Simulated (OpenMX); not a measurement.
## Energy of CoO along an even scaling of the cell

System: CoO (R-3m, 2 atoms in the cell).
Method: Kohn-Sham DFT of a periodic cell, PBE, OpenMX 2013 PBE set, spin-polarised (OpenMX 3.8.5).

The 7 runs differ only in the geometry, by an even scaling of the cell at fixed fractional positions. The structure derives from a Materials Project entry.

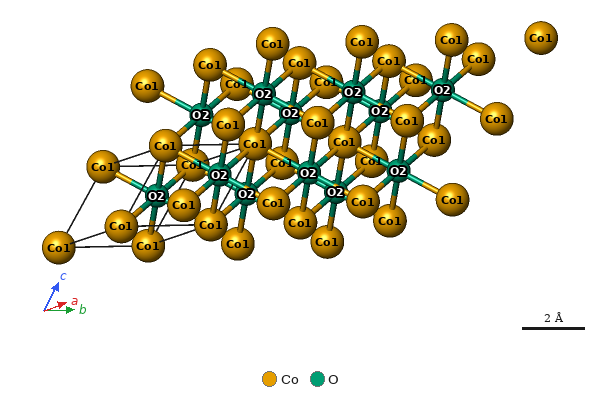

Figure 1. The structure of run 4 (ball-and-stick view of the cell of the calculation, repeated 2 × 3 × 2, seen at an oblique angle; atoms are numbered from 1 in the order of the input).

## Input of run 4
```
System.CurrrentDirectory             ./
System.Name                          CoO
DATA.PATH                            ./DFT_DATA13
level.of.stdout                      1
level.of.fileout                     0
Species.Number                       2
<Definition.of.Atomic.Species
  Co  Co6.0H-s3p2d1          Co_PBE13H
  O   O6.0-s2p2d1            O_PBE13
Definition.of.Atomic.Species>

Atoms.Number                         2
Atoms.SpeciesAndCoordinates.Unit     FRAC
<Atoms.SpeciesAndCoordinates
    1  Co    0.0000000000    0.0000000000    0.0000000000   9.500  7.500
    2  O     0.5000000000    0.5000000000    0.5000000000   3.000  3.000
Atoms.SpeciesAndCoordinates>

Atoms.UnitVectors.Unit               Ang
<Atoms.UnitVectors
     1.5054695445    0.8691832468    2.4399269062
    -1.5054695445    0.8691832468    2.4399269062
     0.0000000000   -1.7383664936    2.4399269062
Atoms.UnitVectors>

scf.XcType                           GGA-PBE
scf.SpinPolarization                 on
scf.ElectronicTemperature            580.226
scf.energycutoff                     350.0
scf.maxIter                          160
scf.EigenvalueSolver                 band
scf.Kgrid                            11 11 11
scf.Mixing.Type                      rmm-diisk
scf.Init.Mixing.Weight               0.01
scf.Min.Mixing.Weight                0.001
scf.Max.Mixing.Weight                0.2
scf.Mixing.History                   40
scf.Mixing.StartPulay                15
scf.criterion                        1.0e-8
scf.stress.tensor                    on
MD.Type                              nomd
```

Command:
```bash
openmx CoO.dat -nt 1 > CoO.std
```

Lattice vectors (Å) and fractional positions of run 4:
```
   1.505470    0.869183    2.439927
  -1.505470    0.869183    2.439927
   0.000000   -1.738366    2.439927
Co  0.000000  0.000000  0.000000
O   0.500000  0.500000  0.500000
```

Run 5 has the same physical settings and fractional positions; its lattice vectors (Å) are:
```
   1.515440    0.874940    2.456086
  -1.515440    0.874940    2.456086
   0.000000   -1.749879    2.456086
```

## Results, with one run withheld

| run | volume per atom (Å³) | free energy per atom, from the lowest run given (meV) |
| --- | --- | --- |
| 1 | 9.003 | 12.54 |
| 2 | 9.195 | 3.60 |
| 3 | 9.387 | 0.00 |
| 4 | 9.578 | 1.07 |
| 5 | 9.770 | ? |
| 6 | 9.961 | 14.56 |
| 7 | 10.153 | 26.73 |

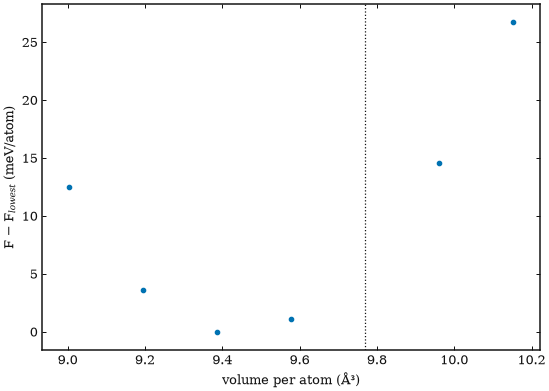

Figure 2. Free energy per atom of the runs given; the dotted line marks run 5.

Estimate the energy of run 5 from the others.

A cubic polynomial in V^(−2/3) (the Birch–Murnaghan form), fitted to the 6 runs given, misses them by at most 0.12 meV per atom. With x = V^(−2/3) − 0.22244 Å⁻², it reads F = 0.33334 − 690.37 x + 2.4092e+05 x² + 2.9426e+05 x³ (meV per atom). At run 5 it gives 6.00 meV per atom, and the run itself gives 5.93. The fit has its minimum at 9.441 Å³ per atom, where V d²F/dV² gives 183 GPa. Cell shape and fractional positions are held, so this is the stiffness under even scaling; the relaxed bulk modulus wasn't computed.

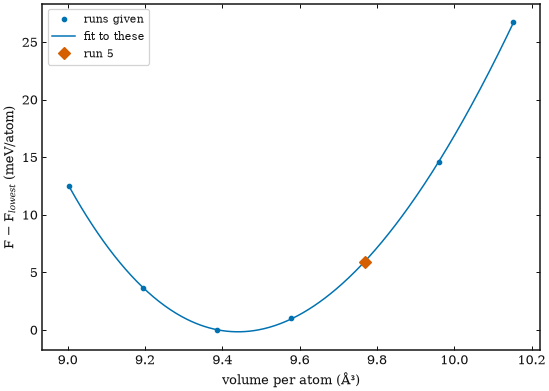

Figure 3. The fit and the withheld run.

## Some lines of the output (run 5)
```
[...]
  Cell_Volume =    131.858480490380 (Bohr^3)
        Total energy (Hartree) at MD = 1
   kloop=0
   kloop=1
   kloop=665
```

Notes: With a small basis of atomic orbitals these values can differ much from converged plane-wave results.

Run times: 7 timed runs behind this (PBE single point; inputs of 2 atoms) took 2 to 2.6 min of wall time each (median 2.4 min), on one thread of Intel Xeon 6975P-C (Granite Rapids). The hosts were shared, so the times are rough.
